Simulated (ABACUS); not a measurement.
## Geometry relaxation of Al (part 1 of 2)

The run: geometry relaxation of Al (Fm-3m, 1 atom in the cell). Method and program: Kohn-Sham DFT of a periodic cell, PBEsol, unnamed-code NC PBE, no spin polarisation (ABACUS 3.10.1).

The structure derives from an entry of the Crystallography Open Database.

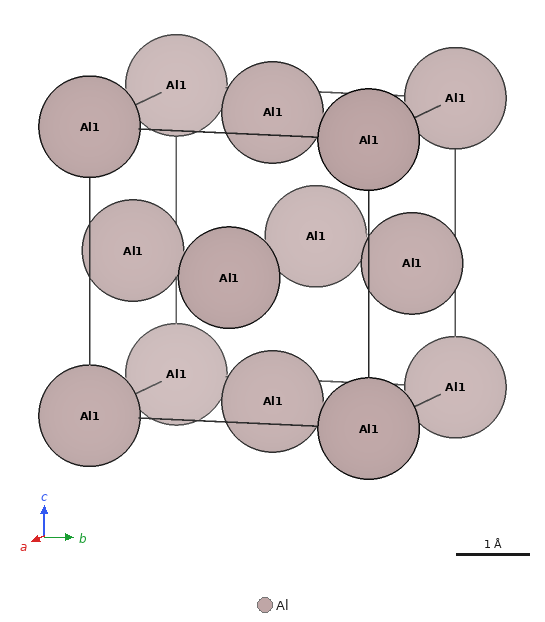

**Figure 1.** The input geometry (spheres-only view of the cell 4 times as large as that of the calculation, set on its symmetry axes, seen slightly off an axis; atoms are numbered from 1 in the order of the input).

Results in brief

| quantity | value |
| --- | --- |
| outcome | converged |
| space group (tolerance 0.01 Å) | Fm-3m (225) |
| electrons treated | 3 |
| free energy | −165.1074 eV |
| Fermi energy | 7.990 eV |
| gap on the k-point mesh | none (metallic) |
| pressure | 0.00 GPa |
| final volume | 16.24 Å³ |
| largest force (length of the vector) at the end | under 0.001 eV/Å |
| final cell | a = 2.843 Å, b = 2.843 Å, c = 2.843 Å, α = 60.00°, β = 60.00°, γ = 60.00° |
| hardware | 4 threads of Intel Xeon (Granite Rapids), 16 GiB of memory available, shared host |

Input
```python
"""ABACUS run from a structure file: ASE reads it, the script writes STRU, KPT and INPUT."""
import re
import subprocess
import spglib
from ase import Atoms
from ase.io import read
from ase.units import Bohr

atoms = read("Al.cif")
cell, frac, numbers = spglib.standardize_cell((atoms.cell[:], atoms.get_scaled_positions(), atoms.numbers), to_primitive=True, symprec=1e-4)
atoms = Atoms(numbers=numbers, cell=cell, scaled_positions=frac, pbc=True)  # the primitive cell
atoms = atoms[(-atoms.numbers).argsort(kind="stable")]  # ABACUS lists atoms element by element
pseudo = {'Al': 'Al.upf'}
orbital = {}
magmoms = None
kmesh = [9, 9, 9]
params = {
    'suffix': 'Al',
    'calculation': 'cell-relax',
    'basis_type': 'pw',
    'pseudo_dir': './',
    'symmetry': 1,
    'dft_functional': 'pbesol',
    'ecutwfc': 41,
    'pseudo_rcut': 10,
    'nspin': 1,
    'nbands': 6,
    'ks_solver': 'dav',
    'smearing_method': 'fd',
    'smearing_sigma': 0.00367493,
    'scf_thr': 1e-08,
    'scf_nmax': 100,
    'mixing_type': 'broyden',
    'mixing_beta': 0.7,
    'cal_force': 1,
    'cal_stress': 1,
    'relax_nmax': 60,
    'force_thr_ev': 0.005,
    'relax_method': 'cg',
    'out_stru': 1,
    'stress_thr': 0.2,
    'kpar': 4,
}

symbols = atoms.get_chemical_symbols()
elements = list(dict.fromkeys(symbols))
lines = ["ATOMIC_SPECIES"] + [f"{e} {atoms.get_masses()[symbols.index(e)]:.4f} {pseudo[e]}" for e in elements]
if orbital:
    lines += ["", "NUMERICAL_ORBITAL"] + [orbital[e] for e in elements]
lines += ["", "LATTICE_CONSTANT", f"{1 / Bohr:.10f}", "", "LATTICE_VECTORS"]
lines += [" ".join(f"{x:.10f}" for x in v) for v in atoms.cell]
lines += ["", "ATOMIC_POSITIONS", "Direct"]
for e in elements:
    lines += ["", e, "0.0", str(symbols.count(e))]
    for i, p in enumerate(atoms.get_scaled_positions(wrap=False)):
        if symbols[i] == e:
            mag = "" if magmoms is None else " mag " + " ".join(str(x) for x in (magmoms[i] if isinstance(magmoms[i], list) else [magmoms[i]]))
            lines.append(" ".join(f"{x:.10f}" for x in p) + " 1 1 1" + mag)
open("STRU", "w").write("\n".join(lines) + "\n")
open("KPT", "w").write("K_POINTS\n0\nGamma\n%d %d %d 0 0 0\n" % tuple(kmesh))
open("INPUT", "w").write("INPUT_PARAMETERS\n" + "".join(f"{k:<20s}{v}\n" for k, v in params.items()))

done = subprocess.run(['mpirun', '-np', '4', 'abacus'])
if done.returncode:
    raise SystemExit(done.returncode)
log = open("OUT.Al/running_cell-relax.log").read()
print("final energy (eV):", re.findall(r"FINAL_ETOT_IS (\S+)", log))
```

File Al.cif
```
data_Al
_cell_length_a 4.04961000
_cell_length_b 4.04961000
_cell_length_c 4.04961000
_cell_angle_alpha 90.00000000
_cell_angle_beta 90.00000000
_cell_angle_gamma 90.00000000
_space_group_name_H-M_alt 'Fm-3m'
_space_group_name_Hall '-F 4 2 3'
_space_group_IT_number 225
loop_
_space_group_symop_operation_xyz
'x,y,z'
'-x,-y,-z'
'-y,x,z'
'y,-x,-z'
'-x,-y,z'
'x,y,-z'
'y,-x,z'
'-y,x,-z'
'x,-y,-z'
'-x,y,z'
'-y,-x,-z'
'y,x,z'
'-x,y,-z'
'x,-y,z'
'y,x,-z'
'-y,-x,z'
'z,x,y'
'-z,-x,-y'
'z,-y,x'
'-z,y,-x'
'z,-x,-y'
'-z,x,y'
'z,y,-x'
'-z,-y,x'
'-z,x,-y'
'z,-x,y'
'-z,-y,-x'
'z,y,x'
'-z,-x,y'
'z,x,-y'
'-z,y,x'
'z,-y,-x'
'y,z,x'
'-y,-z,-x'
'x,z,-y'
'-x,-z,y'
'-y,z,-x'
'y,-z,x'
'-x,z,y'
'x,-z,-y'
'-y,-z,x'
'y,z,-x'
'-x,-z,-y'
'x,z,y'
'y,-z,-x'
'-y,z,x'
'x,-z,y'
'-x,z,-y'
'x,y+1/2,z+1/2'
'-x,-y+1/2,-z+1/2'
'-y,x+1/2,z+1/2'
'y,-x+1/2,-z+1/2'
'-x,-y+1/2,z+1/2'
'x,y+1/2,-z+1/2'
'y,-x+1/2,z+1/2'
'-y,x+1/2,-z+1/2'
'x,-y+1/2,-z+1/2'
'-x,y+1/2,z+1/2'
'-y,-x+1/2,-z+1/2'
'y,x+1/2,z+1/2'
'-x,y+1/2,-z+1/2'
'x,-y+1/2,z+1/2'
'y,x+1/2,-z+1/2'
'-y,-x+1/2,z+1/2'
'z,x+1/2,y+1/2'
'-z,-x+1/2,-y+1/2'
'z,-y+1/2,x+1/2'
'-z,y+1/2,-x+1/2'
'z,-x+1/2,-y+1/2'
'-z,x+1/2,y+1/2'
'z,y+1/2,-x+1/2'
'-z,-y+1/2,x+1/2'
'-z,x+1/2,-y+1/2'
'z,-x+1/2,y+1/2'
'-z,-y+1/2,-x+1/2'
'z,y+1/2,x+1/2'
'-z,-x+1/2,y+1/2'
'z,x+1/2,-y+1/2'
'-z,y+1/2,x+1/2'
'z,-y+1/2,-x+1/2'
'y,z+1/2,x+1/2'
'-y,-z+1/2,-x+1/2'
'x,z+1/2,-y+1/2'
'-x,-z+1/2,y+1/2'
'-y,z+1/2,-x+1/2'
'y,-z+1/2,x+1/2'
'-x,z+1/2,y+1/2'
'x,-z+1/2,-y+1/2'
'-y,-z+1/2,x+1/2'
'y,z+1/2,-x+1/2'
'-x,-z+1/2,-y+1/2'
'x,z+1/2,y+1/2'
'y,-z+1/2,-x+1/2'
'-y,z+1/2,x+1/2'
'x,-z+1/2,y+1/2'
'-x,z+1/2,-y+1/2'
'x+1/2,y,z+1/2'
'-x+1/2,-y,-z+1/2'
'-y+1/2,x,z+1/2'
'y+1/2,-x,-z+1/2'
'-x+1/2,-y,z+1/2'
'x+1/2,y,-z+1/2'
'y+1/2,-x,z+1/2'
'-y+1/2,x,-z+1/2'
'x+1/2,-y,-z+1/2'
'-x+1/2,y,z+1/2'
'-y+1/2,-x,-z+1/2'
'y+1/2,x,z+1/2'
'-x+1/2,y,-z+1/2'
'x+1/2,-y,z+1/2'
'y+1/2,x,-z+1/2'
'-y+1/2,-x,z+1/2'
'z+1/2,x,y+1/2'
'-z+1/2,-x,-y+1/2'
'z+1/2,-y,x+1/2'
'-z+1/2,y,-x+1/2'
'z+1/2,-x,-y+1/2'
'-z+1/2,x,y+1/2'
'z+1/2,y,-x+1/2'
'-z+1/2,-y,x+1/2'
'-z+1/2,x,-y+1/2'
'z+1/2,-x,y+1/2'
'-z+1/2,-y,-x+1/2'
'z+1/2,y,x+1/2'
'-z+1/2,-x,y+1/2'
'z+1/2,x,-y+1/2'
'-z+1/2,y,x+1/2'
'z+1/2,-y,-x+1/2'
'y+1/2,z,x+1/2'
'-y+1/2,-z,-x+1/2'
'x+1/2,z,-y+1/2'
'-x+1/2,-z,y+1/2'
'-y+1/2,z,-x+1/2'
'y+1/2,-z,x+1/2'
'-x+1/2,z,y+1/2'
'x+1/2,-z,-y+1/2'
'-y+1/2,-z,x+1/2'
'y+1/2,z,-x+1/2'
'-x+1/2,-z,-y+1/2'
'x+1/2,z,y+1/2'
'y+1/2,-z,-x+1/2'
'-y+1/2,z,x+1/2'
'x+1/2,-z,y+1/2'
'-x+1/2,z,-y+1/2'
'x+1/2,y+1/2,z'
'-x+1/2,-y+1/2,-z'
'-y+1/2,x+1/2,z'
'y+1/2,-x+1/2,-z'
'-x+1/2,-y+1/2,z'
'x+1/2,y+1/2,-z'
'y+1/2,-x+1/2,z'
'-y+1/2,x+1/2,-z'
'x+1/2,-y+1/2,-z'
'-x+1/2,y+1/2,z'
'-y+1/2,-x+1/2,-z'
'y+1/2,x+1/2,z'
'-x+1/2,y+1/2,-z'
'x+1/2,-y+1/2,z'
'y+1/2,x+1/2,-z'
'-y+1/2,-x+1/2,z'
'z+1/2,x+1/2,y'
'-z+1/2,-x+1/2,-y'
'z+1/2,-y+1/2,x'
'-z+1/2,y+1/2,-x'
'z+1/2,-x+1/2,-y'
'-z+1/2,x+1/2,y'
'z+1/2,y+1/2,-x'
'-z+1/2,-y+1/2,x'
'-z+1/2,x+1/2,-y'
'z+1/2,-x+1/2,y'
'-z+1/2,-y+1/2,-x'
'z+1/2,y+1/2,x'
'-z+1/2,-x+1/2,y'
'z+1/2,x+1/2,-y'
'-z+1/2,y+1/2,x'
'z+1/2,-y+1/2,-x'
'y+1/2,z+1/2,x'
'-y+1/2,-z+1/2,-x'
'x+1/2,z+1/2,-y'
'-x+1/2,-z+1/2,y'
'-y+1/2,z+1/2,-x'
'y+1/2,-z+1/2,x'
'-x+1/2,z+1/2,y'
'x+1/2,-z+1/2,-y'
'-y+1/2,-z+1/2,x'
'y+1/2,z+1/2,-x'
'-x+1/2,-z+1/2,-y'
'x+1/2,z+1/2,y'
'y+1/2,-z+1/2,-x'
'-y+1/2,z+1/2,x'
'x+1/2,-z+1/2,y'
'-x+1/2,z+1/2,-y'
loop_
_atom_site_label
_atom_site_type_symbol
_atom_site_symmetry_multiplicity
_atom_site_Wyckoff_symbol
_atom_site_fract_x
_atom_site_fract_y
_atom_site_fract_z
_atom_site_occupancy
Al1 Al 4 a 0.0000000000 0.0000000000 0.0000000000 1
```

File INPUT
```
INPUT_PARAMETERS
suffix              Al
calculation         cell-relax
basis_type          pw
pseudo_dir          ./
symmetry            1
dft_functional      pbesol
ecutwfc             41
pseudo_rcut         10
nspin               1
nbands              6
ks_solver           dav
smearing_method     fd
smearing_sigma      0.00367493
scf_thr             1e-08
scf_nmax            100
mixing_type         broyden
mixing_beta         0.7
cal_force           1
cal_stress          1
relax_nmax          60
force_thr_ev        0.005
relax_method        cg
out_stru            1
stress_thr          0.2
kpar                4
```

File STRU
```
ATOMIC_SPECIES
Al 26.9815 Al.upf

LATTICE_CONSTANT
1.8897261258

LATTICE_VECTORS
0.0000000000 2.0248050000 2.0248050000
2.0248050000 0.0000000000 2.0248050000
2.0248050000 2.0248050000 0.0000000000

ATOMIC_POSITIONS
Direct

Al
0.0
1
0.0000000000 0.0000000000 -0.0000000000 1 1 1
```

File KPT
```
K_POINTS
0
Gamma
9 9 9 0 0 0
```

Launch command:
```bash
OMP_NUM_THREADS=1 python run_abacus.py > log
```

Log
```
ABACUS v3.10.1

               Atomic-orbital Based Ab-initio Computation at UStc

 ------------------------------------------------------------------------------------

 READING GENERAL INFORMATION
                           global_out_dir = OUT.Al/
                           global_in_card = INPUT
                               pseudo_dir = ./
                              orbital_dir =
                                    DSIZE = 4
                                    GSIZE = 1

 READING UNITCELL INFORMATION
                                    ntype = 1
                  lattice constant (Bohr) = 1.88973
              lattice constant (Angstrom) = 1

 READING ATOM TYPE 1
                               atom label = Al
                      L=0, number of zeta = 1
                      L=1, number of zeta = 1
                      L=2, number of zeta = 1
             number of atom for this type = 1

                        TOTAL ATOM NUMBER = 1
DIRECT COORDINATES
    atom                   x                   y                   z     mag                  vx                  vy                  vz
taud_Al1            0.0000000000        0.0000000000        0.0000000000  0.0000        0.0000000000        0.0000000000        0.0000000000

                          Volume (Bohr^3) = 112.041
                             Volume (A^3) = 16.6027

 Lattice vectors: (Cartesian coordinate: in unit of a_0)
                   +0            +2.02481            +2.02481
             +2.02481                  +0            +2.02481
             +2.02481            +2.02481                  +0
 Reciprocal vectors: (Cartesian coordinate: in unit of 2 pi/a_0)
            -0.246937           +0.246937           +0.246937
            +0.246937           -0.246937           +0.246937
            +0.246937           +0.246937           -0.246937
 The esolver type has been set to : ksdft_pw

                PAO radial cut off (Bohr) = 10

 Read in pseudopotential file is Al.upf
                     pseudopotential type = NC
          exchange-correlation functional = PBE
                 nonlocal core correction = 1
                        valence electrons = 3
                                     lmax = 2
                           number of zeta = 2
                     number of projectors = 6
                           L of projector = 0
                           L of projector = 0
                           L of projector = 1
                           L of projector = 1
                           L of projector = 2
                           L of projector = 2
 XC functional updated to : pbesol
          exchange-correlation functional = PBESOL
     initial pseudo atomic orbital number = 4

 SETUP THE ELECTRONS NUMBER
            electron number of element Al = 3
      total electron number of element Al = 3
            AUTOSET number of electrons:  = 3
                           occupied bands = 2
                                   NBANDS = 6
                                   NLOCAL = 9

 SETUP THE PLANE WAVE BASIS
 energy cutoff for charge/potential (unit:Ry) = 164
            fft grid for charge/potential = [ 24, 24, 24 ]
                        fft grid division = [ 1, 1, 1 ]
        big fft grid for charge/potential = [ 24, 24, 24 ]
                                     nbxx = 13824
                                     nrxx = 13824

 SETUP PLANE WAVES FOR CHARGE/POTENTIAL
                    number of plane waves = 3943
                         number of sticks = 337

 PARALLEL PW FOR CHARGE/POTENTIAL
     PROC   COLUMNS(POT)             PW
        1            337           3943
 --------------- sum -------------------
        1            337           3943
                            number of |g| = 83
                                  max |g| = 14.8177
                                  min |g| = 0

----------- Double Check Mixing Parameters Begin ------------
mixing_type: broyden
mixing_beta: 0.7
mixing_gg0: 1
mixing_gg0_min: 0.1
mixing_ndim: 8
----------- Double Check Mixing Parameters End ------------

 LATTICE VECTORS: (CARTESIAN COORDINATE: IN UNIT OF A0)
                   +0            +2.02481            +2.02481
             +2.02481                  +0            +2.02481
             +2.02481            +2.02481                  +0
                       right hand lattice = 1
                                   NORM_A = 2.86351
                                   NORM_B = 2.86351
                                   NORM_C = 2.86351
                           ALPHA (DEGREE) = 60
                           BETA  (DEGREE) = 60
                           GAMMA (DEGREE) = 60

 The lattice vectors have been changed (STRU_SIMPLE.cif)

(for optimal symmetric configuration:)
                             BRAVAIS TYPE = 3
                     BRAVAIS LATTICE NAME = 03. Cubic F (face-centered)
                                    ibrav = 3
                                    IBRAV = 3
                                  BRAVAIS = FACE CENTERED CUBIC
                       LATTICE CONSTANT A = 4.04961
Original cell was already a primitive cell.
                        ROTATION MATRICES = 48
              PURE POINT GROUP OPERATIONS = 48
                   SPACE GROUP OPERATIONS = 48
                              POINT GROUP = O_h
               POINT GROUP IN SPACE GROUP = O_h

 SETUP K-POINTS
                                    nspin = 1
                   Input type of k points = Monkhorst-Pack(Gamma)
                                   nkstot = 729
                       right hand lattice = 1
(for reciprocal lattice: )
                             BRAVAIS TYPE = 2
                     BRAVAIS LATTICE NAME = 02. Cubic I (body-centered)
                                    ibrav = 2
                       right hand lattice = 1
(for k-lattice: )
                             BRAVAIS TYPE = 2
                     BRAVAIS LATTICE NAME = 02. Cubic I (body-centered)
                                    ibrav = 2
                       right hand lattice = 1
                        ROTATION MATRICES = 48
                               nkstot_ibz = 35
K-POINTS REDUCTION ACCORDING TO SYMMETRY
     IBZ    DIRECT_X    DIRECT_Y    DIRECT_Z  WEIGHT  ibz2bz
       1  0.00000000  0.00000000  0.00000000  0.0014       0
       2  0.11111111  0.11111111  0.11111111  0.0110       1
       3  0.22222222  0.22222222  0.22222222  0.0110       2
       4  0.33333333  0.33333333  0.33333333  0.0110       3
       5  0.44444444  0.44444444  0.44444444  0.0110       4
       6  0.11111111  0.11111111  0.00000000  0.0082      10
       7  0.22222222  0.22222222  0.11111111  0.0329      11
       8  0.33333333  0.33333333  0.22222222  0.0329      12
       9  0.44444444  0.44444444  0.33333333  0.0329      13
      10 -0.44444444  0.44444444  0.44444444  0.0329      14
      11  0.44444444  0.33333333  0.33333333  0.0329      15
      12  0.22222222  0.22222222  0.33333333  0.0329      16
      13  0.22222222  0.11111111  0.11111111  0.0165      17
      14  0.22222222  0.22222222  0.00000000  0.0082      20
      15  0.33333333  0.11111111  0.33333333  0.0329      21
      16  0.44444444  0.44444444  0.22222222  0.0329      22
      17 -0.33333333  0.44444444  0.44444444  0.0329      23
      18 -0.44444444  0.33333333  0.33333333  0.0329      24
      19  0.44444444  0.22222222  0.22222222  0.0165      25
      20  0.33333333  0.33333333  0.00000000  0.0082      30
      21  0.44444444  0.44444444  0.11111111  0.0329      31
      22 -0.22222222  0.44444444  0.44444444  0.0329      32
      23 -0.33333333  0.33333333  0.33333333  0.0165      33
      24  0.44444444  0.44444444  0.00000000  0.0082      40
      25 -0.11111111  0.44444444  0.44444444  0.0165      41
      26  0.33333333  0.11111111  0.22222222  0.0329     102
      27  0.44444444  0.33333333  0.22222222  0.0658     103
      28 -0.44444444  0.44444444  0.33333333  0.0658     104
      29  0.44444444  0.33333333  0.11111111  0.0329     112
      30 -0.44444444  0.44444444  0.22222222  0.0658     113
[... 5 further k points ...]

                               nkstot now = 35
[... K-POINTS DIRECT COORDINATES: 35 rows ...]
```
